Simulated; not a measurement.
Al$_{9}$O: single-point calculation

Al$_{9}$O (slab, 10 atoms in the cell), computed with DFT, PBE, plane waves, PAW, PAW set soft_1, no spin polarisation.

The structure derives from a Materials Project entry.

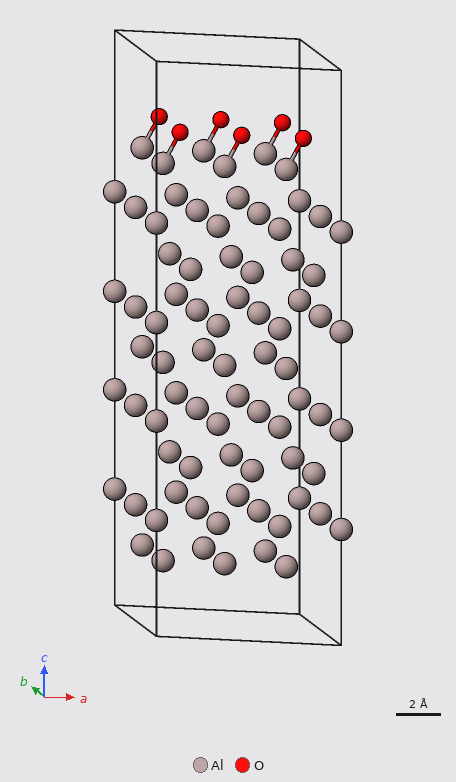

Figure 1. The structure as given in the input (ball-and-stick view of the 3 × 2 repeat of the cell, with the vacuum cut short, seen slightly off an axis). An atom can appear more than once, as a periodic image.

The input:
```yaml
crystal:
  lattice:
    - [2.8535431555, 0.0, 0.0]
    - [-1.4267715777, 2.4712408634, 0.0]
    - [0.0, 0.0, 34.2605579378]
  atoms:
    - { symbol: Al, position: [0.3333333333, 0.6666666667, 0.116752331] }
    - { symbol: Al, position: [0.0, 0.0, 0.1852090283] }
    - { symbol: Al, position: [0.6666666667, 0.3333333334, 0.2536657256] }
    - { symbol: Al, position: [0.0, 0.0, 0.3221224229] }
    - { symbol: Al, position: [0.3333333333, 0.6666666667, 0.3899858424] }
    - { symbol: Al, position: [0.0, 0.0, 0.457816857] }
    - { symbol: Al, position: [0.6666666667, 0.3333333334, 0.5268325032] }
    - { symbol: Al, position: [0.0, 0.0, 0.5950901729] }
    - { symbol: Al, position: [0.3333333333, 0.6666666667, 0.6643370484] }
    - { symbol: O, position: [0.6666666667, 0.8333333334, 0.70502629] }
basis:
  ecutwfc: "18.4 Ry"
kpoints:
  mp_grid: { grid: [9, 9, 1] }
hamiltonian:
  xc: pbe
  pseudopotentials: { kind: paw, paw: { folder: soft_1 } }
scf:
  occupations: { method: gaussian, width: 0.1 }
output:
  forces: true
  eigenvalues: true
efield:
  axis: 3
  dipole_correction: true
  ramp_width: 0.04
```

Run on 1 thread of Intel Xeon (Sapphire Rapids), 16 GiB of memory available, shared host.

Launch command:
```bash
dft run input.yaml --threads 1 --pin off --max-ram 3072MiB --backend cpu --events-out ev --progress --plain --runs-dir out
```

What the program printed:
```
Warning: basis.ecutwfc = 250.34475346308957 eV is below the records' recommended 420 eV, and the density's cutoff is lower with it unless basis.ecutrho_ratio is high enough to keep the records' density cutoff: compare with a run at a higher cutoff
Engine: dft, x86_64-unknown-linux-gnu
Pseudopotentials: kind: paw
Pseudopotential: Al, paw, valence charge 3, recommended cutoff 420 eV (normal), [file]
Pseudopotential: O, paw, valence charge 6, recommended cutoff 420 eV (normal), [file]
Functional definition: PBE
  parameter kappa = 0.804
  parameter beta = 0.06672455060314922
  exchange = pbe_x(kappa = kappa, mu = beta*pi^2/3)
  correlation = pbe_c(beta = beta)
Crystal: 10 atoms, lattice volume = 241.598 Å³
Basis set: ecut = 250.34475346308957 eV, 2213 PW (Γ), exchange–correlation on 30×30×360 points (8 copies of the dense FFT grid, shifted against one another)
Bands: 27, of which v1, the nominal top of the filled ones, is band 17 counted from 1 (16 counted from 0)
Symmetry: 2 space group operations
Space group: Cm (ITA 8), of the structure as read, at distance tolerance 6.2e-5 Å
k-points: 25 of 81 (time reversal used)
Non-local potential: Al, projectors of the file, l = 0: 2, l = 1: 2, l = 2: 1
Non-local potential: O, projectors of the file, l = 0: 2, l = 1: 2, l = 2: 1
PAW form: soft (Blöchl's): semilocal exchange-correlation on the pseudo side does not see the compensation charge
PAW one-centre angular grid: Al, 110 points (default); XC on 64 Gauss nodes
PAW one-centre angular grid: O, 110 points (default); XC on 64 Gauss nodes
Initial density: superposition of atomic densities (neutral atoms: chi_scale 0, normalization atom)
Initial wavefunctions: pseudopotential atomic-orbital guess
Functional: x = pbe(κ = 0.804, μ = 0.2195149727645171), c = pbe(β = 0.06672455060314922)
SCF iter   1: F=—  HF=-5404.237706 eV  |F-HF|=—  |Δ(HF+E_count)|=         —  Δρ=5.50e-2  dr2=4.46e1  ethr=3.10e-3  p=0.000 e·Å  D=1.08e-6 V/Å  ΔV_dip=-0.00 eV  dr2_dipole=6.08e1  V_vac-E_F(+/−)=6.98/6.98 eV  ⟨swp⟩=9.8  Hψ=4485  notcnv=0  defer=3
efield: sawtooth ramp at fractional position 0.8909 (placed from the atoms, in the widest stretch of the axis that holds none; the zero of the levels goes with the place), width 0.0400; the density the first Hamiltonian is built on has a dipole p = 0.000 e·Å; the dipole correction subtracts the counter field D = 1.08e-6 V/Å, which shifts the + side's vacuum level by -0.00 eV against the − side's; the planar-averaged density in the ramp window peaks in size at 4.8e-6 e/Å³
preconditioner: auto → LDOS  [metal: Δε(μ)=0.019 eV  Ē_g=7.611 eV  σ=0.100 eV  W_gap=0.11  n_scr=20 (ndim 8)  ℏωp=13.3 eV  f_vac=0.296  D(μ)=4.17/eV (n_scr^D=18)  β→1.0]
SCF iter   2: F=—  HF=-5416.712028 eV  |F-HF|=—  |Δ(HF+E_count)|=    1.25e1  Δρ=1.88e-1  dr2=1.11e3  ethr=3.10e-3  p=-0.430 e·Å  D=-3.22e-1 V/Å  ΔV_dip=11.04 eV  dr2_dipole=1.08e3  V_vac-E_F(+/−)=12.98/1.93 eV  ⟨swp⟩=5.4  Hψ=2369  notcnv=0  defer=120  recentre
SCF iter   3: F=—  HF=-5402.998075 eV  |F-HF|=—  |Δ(HF+E_count)|=    1.37e1  Δρ=4.24e-2  dr2=3.29e1  ethr=3.10e-3  p=-0.023 e·Å  D=-1.73e-2 V/Å  ΔV_dip=0.59 eV  dr2_dipole=4.52e1  V_vac-E_F(+/−)=7.02/6.42 eV  ⟨swp⟩=3.3  Hψ=1979  notcnv=0  defer=97
SCF iter   4: F=—  HF=-5401.060243 eV  |F-HF|=—  |Δ(HF+E_count)|=    1.94e0  Δρ=1.82e-2  dr2=9.75e0  ethr=3.10e-3  p=-0.154 e·Å  D=-1.16e-1 V/Å  ΔV_dip=3.96 eV  dr2_dipole=1.13e1  V_vac-E_F(+/−)=8.63/4.67 eV  ⟨swp⟩=3.0  Hψ=1372  notcnv=0  defer=96
SCF iter   5: F=—  HF=-5400.720922 eV  |F-HF|=—  |Δ(HF+E_count)|=   3.39e-1  Δρ=5.59e-3  dr2=8.89e-1  ethr=3.10e-3  p=-0.194 e·Å  D=-1.45e-1 V/Å  ΔV_dip=4.97 eV  dr2_dipole=7.29e-1  V_vac-E_F(+/−)=9.08/4.11 eV  ⟨swp⟩=1.3  Hψ=866  notcnv=0  defer=96
SCF iter   6: F=—  HF=-5400.717865 eV  |F-HF|=—  |Δ(HF+E_count)|=   3.06e-3  Δρ=9.06e-3  dr2=2.36e0  ethr=2.69e-3  p=-0.217 e·Å  D=-1.62e-1 V/Å  ΔV_dip=5.56 eV  dr2_dipole=2.63e0  V_vac-E_F(+/−)=9.58/4.02 eV  ⟨swp⟩=1.2  Hψ=794  notcnv=0  defer=96  recentre
SCF iter   7: F=—  HF=-5400.719149 eV  |F-HF|=—  |Δ(HF+E_count)|=   1.28e-3  Δρ=8.43e-3  dr2=5.45e-1  ethr=2.69e-3  p=-0.215 e·Å  D=-1.61e-1 V/Å  ΔV_dip=5.52 eV  dr2_dipole=5.72e-1  V_vac-E_F(+/−)=9.52/3.99 eV  ⟨swp⟩=1.0  Hψ=652  notcnv=0  defer=96
SCF iter   8: F=—  HF=-5400.703072 eV  |F-HF|=—  |Δ(HF+E_count)|=   1.61e-2  Δρ=3.12e-3  dr2=1.28e-1  ethr=1.65e-3  p=-0.212 e·Å  D=-1.59e-1 V/Å  ΔV_dip=5.43 eV  dr2_dipole=1.23e-1  V_vac-E_F(+/−)=9.48/4.05 eV  ⟨swp⟩=1.4  Hψ=835  notcnv=0  defer=100
SCF iter   9: F=—  HF=-5400.701095 eV  |F-HF|=—  |Δ(HF+E_count)|=   1.98e-3  Δρ=2.51e-3  dr2=8.25e-2  ethr=3.89e-4  p=-0.206 e·Å  D=-1.55e-1 V/Å  ΔV_dip=5.30 eV  dr2_dipole=9.18e-2  V_vac-E_F(+/−)=9.38/4.08 eV  ⟨swp⟩=1.5  Hψ=702  notcnv=0  defer=103
SCF iter  10: F=—  HF=-5400.700440 eV  |F-HF|=—  |Δ(HF+E_count)|=   6.55e-4  Δρ=1.32e-3  dr2=1.56e-2  ethr=2.50e-4  p=-0.208 e·Å  D=-1.56e-1 V/Å  ΔV_dip=5.34 eV  dr2_dipole=1.63e-2  V_vac-E_F(+/−)=9.42/4.08 eV  ⟨swp⟩=1.0  Hψ=605  notcnv=0  defer=103
SCF iter  11: F=—  HF=-5400.700009 eV  |F-HF|=—  |Δ(HF+E_count)|=   4.31e-4  Δρ=3.27e-4  dr2=4.80e-4  ethr=4.74e-5  p=-0.210 e·Å  D=-1.57e-1 V/Å  ΔV_dip=5.38 eV  dr2_dipole=3.67e-4  V_vac-E_F(+/−)=9.45/4.07 eV  ⟨swp⟩=1.0  Hψ=573  notcnv=0  defer=103
SCF iter  12: F=—  HF=-5400.700025 eV  |F-HF|=—  |Δ(HF+E_count)|=   1.63e-5  Δρ=2.05e-4  dr2=1.14e-4  ethr=1.46e-6  p=-0.211 e·Å  D=-1.58e-1 V/Å  ΔV_dip=5.41 eV  dr2_dipole=3.24e-5  V_vac-E_F(+/−)=9.48/4.06 eV  ⟨swp⟩=2.2  Hψ=972  notcnv=0  defer=103
SCF iter  13: F=—  HF=-5400.700003 eV  |F-HF|=—  |Δ(HF+E_count)|=   2.22e-5  Δρ=3.49e-5  dr2=2.99e-5  ethr=3.47e-7  p=-0.211 e·Å  D=-1.58e-1 V/Å  ΔV_dip=5.41 eV  dr2_dipole=3.42e-5  V_vac-E_F(+/−)=9.47/4.07 eV  ⟨swp⟩=2.1  Hψ=941  notcnv=0  defer=103
SCF iter  14: F=—  HF=-5400.699229 eV  |F-HF|=—  |Δ(HF+E_count)|=   7.74e-4  Δρ=2.50e-5  dr2=2.95e-6  ethr=9.06e-8  p=-0.211 e·Å  D=-1.58e-1 V/Å  ΔV_dip=5.41 eV  dr2_dipole=1.45e-6  V_vac-E_F(+/−)=9.48/4.07 eV  ⟨swp⟩=2.5  Hψ=1019  notcnv=0  defer=103
SCF iter  15: F=—  HF=-5400.699229 eV  |F-HF|=—  |Δ(HF+E_count)|=   4.28e-7  Δρ=9.08e-6  dr2=3.23e-7  ethr=8.94e-9  p=-0.211 e·Å  D=-1.58e-1 V/Å  ΔV_dip=5.41 eV  dr2_dipole=5.47e-8  V_vac-E_F(+/−)=9.47/4.07 eV  ⟨swp⟩=2.2  Hψ=965  notcnv=0  defer=103
SCF iter  16: F=-5400.699229 eV  HF=-5400.699229 eV  |F-HF|=3.84e-8  |Δ(HF+E_count)|=   1.68e-9  Δρ=3.83e-6  dr2=4.62e-8  ethr=3.03e-10  p=-0.211 e·Å  D=-1.58e-1 V/Å  ΔV_dip=5.41 eV  dr2_dipole=3.22e-9  V_vac-E_F(+/−)=9.47/4.07 eV  ⟨swp⟩=20.7  Hψ=5124  notcnv=0
SCF 1 converged in 16 iterations: F = -5400.699229 eV  dr2 = 4.62e-8
  greatest PAW one-centre occupation: 0.899 electrons in one spin orbital (limit 2), on the O atom at site 9 (counted from 0), in its partial waves of l = 0
```

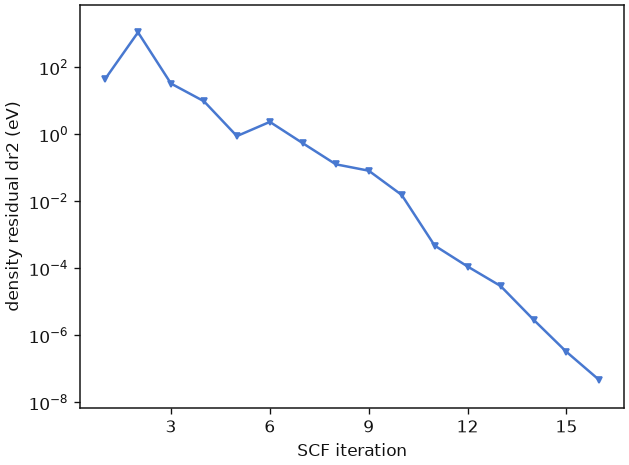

Figure 2. Convergence of the self-consistent field: density residual dr2 against the SCF iteration. The residual falls unevenly and jumps up by a factor of two or more 2 times on the way down.

```
SCF converged after 16 iterations
Free energy (F): -5400.699229 eV
Harris-Foulkes:  -5400.699229 eV  (|F-HF|=3.84e-8)
Internal energy: -5400.668234 eV  (E = F + TS)
E sigma→0 (E₀):  -5400.683731 eV
Entropy (-TS):   -0.030994 eV (-3.099 meV/atom)
Fermi energy:    2.516384 eV
Dipole field:    D = -0.157773 V/Å  (p = -0.210651 e·Å, saw-weighted, corrected)
Work function:   Φ+ = 9.4732 eV   Φ− = 4.0680 eV
Levels:          The Fermi level and band energies are counted from a zero that moves with the ramp; work functions are not
--- Per-component energies (eV) ---
  E_band       = -72.371288
  E_kinetic    = 373.721281
  E_local      = -8135.872072  (includes V_loc(G=0)·N_el)
  E_nonlocal   = 137.440767
  E_hartree    = 3985.260111
  E_xc         = -410.762468
  E_vxc        = -353.661906  (∫ρ·V_xc dr)
  E_paw        = -4384.321841  (= ΣΔE_a)
  E_vpaw       = -71.086981  (= ΣTr[D̂ρ^β])
  E_aug_tail   = 0.003712  (compensation charges beyond the density's cutoff)
  E_efield     = 0.016618  (sawtooth field / dipole correction)
  E_vefield    = 6.553458  (∫n·V_field dr)
  E_ewald      = 3033.845659
  E_smearing   = -0.030994  (= −TS)
  E_closure    = 0.000000  (closes the sum)
  Σ components = -5400.699229   (vs F -5400.699229, Δ=0.00e0)
--- Forces (eV/Å), atoms counted from 1 ---
  atom   1  Al    -0.00078827    -0.00045511    -0.11666335
  atom   2  Al    -0.00137570    -0.00079426     0.03959786
  atom   3  Al     0.00259545     0.00149848    -0.03389712
  atom   4  Al    -0.00647251    -0.00373691     0.01054299
  atom   5  Al     0.00989597     0.00571344     0.01440776
  atom   6  Al    -0.00777291    -0.00448769     0.15870463
  atom   7  Al    -0.00529387    -0.00305642    -0.22243263
  atom   8  Al     0.08143137     0.04701442     0.24345375
  atom   9  Al    -2.75166115    -1.58867231    -0.19438710
  atom  10  O      2.67939568     1.54694982     0.10065414
  max |Σ_I F_I| component: 4.59e-5 eV/Å
--- Band table (eV; the first three rows and the last of 25) ---
  k-point 0: bands = ["-14.9395", "-8.5590", "-8.2840", "-7.9054", "-7.3106", "-6.5728", "-5.7366", "-4.7385", "-3.6284", "-2.3859", "-1.1699", "0.1059", "1.2954", "2.3501", "2.7405", "2.8620", "4.1753", "5.5715", "6.6212", "7.6921", "8.8375", "10.0241", "11.1963", "11.9173", "12.5053", "13.3032", "13.3038"]
  k-point 1: bands = ["-14.8476", "-8.2599", "-7.9857", "-7.6084", "-7.0151", "-6.2803", "-5.4477", "-4.4536", "-3.3488", "-2.1114", "-0.9221", "0.3299", "1.4485", "2.0869", "2.5154", "3.0671", "4.4607", "5.8515", "6.9057", "7.9531", "9.0496", "9.6932", "9.7844", "10.1477", "10.4688", "10.7340", "11.3203"]
  k-point 2: bands = ["-14.6018", "-7.3656", "-7.0938", "-6.7204", "-6.1322", "-5.4062", "-4.5858", "-3.6066", "-2.5243", "-1.3128", "-0.2097", "0.8760", "1.0872", "2.1771", "2.4468", "3.7099", "5.0966", "5.4832", "5.9163", "6.1911", "6.7211", "6.8500", "7.3791", "7.8340", "8.1407", "8.8966", "9.0050"]
  k-point 24: bands = ["-14.0273", "-2.4633", "-2.3588", "-2.2265", "-2.1250", "-1.9400", "-1.7963", "-1.5488", "-1.3174", "-1.0917", "-0.4723", "-0.2423", "0.0513", "0.4339", "0.6520", "1.5947", "1.6411", "1.8020", "2.5693", "2.7483", "3.7517", "3.9094", "4.8257", "5.0883", "5.3458", "5.6803", "5.9989"]
```

Key numbers:

| quantity | value |
| --- | --- |
| outcome | converged |
| electrons treated | 33 |
| free energy | −5400.6992 eV |
| Fermi energy | 2.516 eV |
| gap on the k-point mesh | none (metallic) |
| largest force (length of the vector) | 3.183 eV/Å |
| wall time | 7.2 s |
| peak memory | 0.37 GiB |

Settings noted for this run: basis.ecutwfc set to 18.4 Ry (from 420). These settings are looser than, or depart from, a standard set-up, so the numbers are not reference values for this system. The program warns: the cutoff is below the recommended one. The cell holds an odd number of electrons but the run has no spin polarisation.
